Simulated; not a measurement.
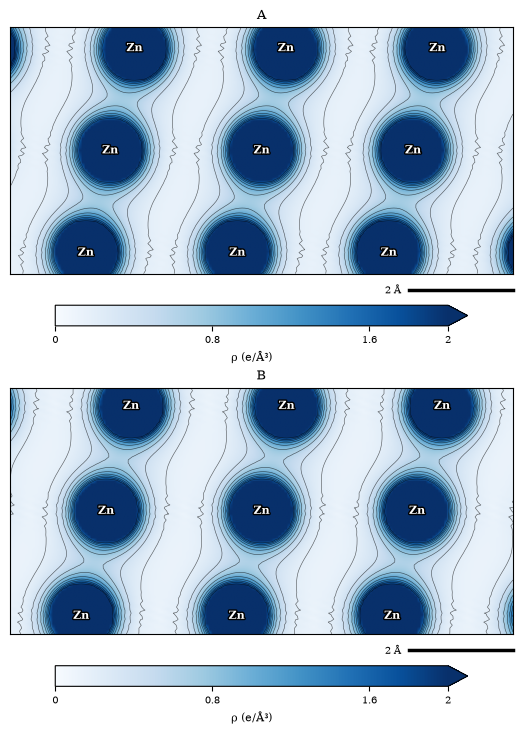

Zn. The valence electron density of two cells that differ in size, on the (101̄) plane of each (indices in the axes of the calculation cell), at one length scale and on one colour scale: B has 15.1 Å³ an atom and A 13.9.

These are results of DFT PBEsol, scalar-relativistic, plane waves, PAW, not measurements.

The density is the valence pseudo-density of a PAW calculation; it isn't the true density close to the nuclei.

The larger cell:

```cif
data_structure
_symmetry_space_group_name_H-M 'P 1'
_symmetry_Int_Tables_number 1
_cell_length_a 2.9826
_cell_length_b 2.9826
_cell_length_c 2.9826
_cell_angle_alpha 114.818
_cell_angle_beta 114.818
_cell_angle_gamma 114.818
_cell_volume 15.09
loop_
_atom_site_label
_atom_site_type_symbol
_atom_site_fract_x
_atom_site_fract_y
_atom_site_fract_z
_atom_site_occupancy
Zn1 Zn 0.00000 0.00000 0.00000 1
```

The smaller cell: a = 2.905 Å, b = 2.905 Å, c = 2.905 Å, α = 114.82°, β = 114.82°, γ = 114.82°.

Question: What changes from the larger cell to the smaller?

Answer: From the larger cell to the smaller, the shortest Zn–Zn contact goes from 2.07 to 2.02 Å, and the density at its midpoint from 0.64 to 0.71 e/Å³; the pressure goes from 25 to 38 GPa.

Run times: of two timed runs behind this (PBEsol single point), the shorter took 9.1 s of wall time and the longer 9.4 s, on one thread of AMD EPYC 9R14 (Zen 4). Launch command: `dft run input.yaml --threads 1 --pin off --max-ram 2048MiB --backend cpu --events-out ev --progress --plain --runs-dir out`. The hosts were shared with other jobs. The program was a development build.
